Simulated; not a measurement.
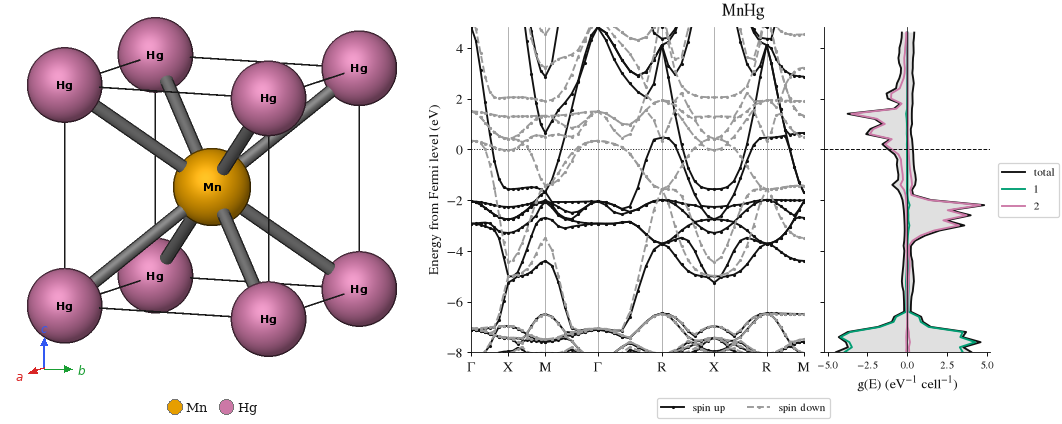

Band structure and density of states, beside the structure. Energies are counted from the Fermi level. The path runs straight from each named point to the next. The partial curves are projected on Löwdin-orthogonalised atomic shells. Spin-down states are drawn negative.

Structure: MnHg, space group Pm-3m (No. 221), 2 atoms in the cell.

Computed with an electronic-structure code: DFT, PBE, PAW with the program's default frozen-core files, scalar-relativistic, spin-polarised, 11×11×11 k mesh, 420 eV cutoff, Fermi-Dirac smearing of 0.08 eV.

Q: Assign each number in the legend. The candidates: Hg 5d, Mn 3d.

A: 1 is Hg 5d; 2 is Mn 3d.

Q: Is there a gap at the Fermi level?

A: A metal: 2 spin-up and 2 spin-down bands cross the Fermi level along this path.

Spin-orbit coupling is left out, which matters for Hg.

Cost: the run behind this (2 atoms in its input) took 22 s on one thread (processor not recorded). The program was a development build.
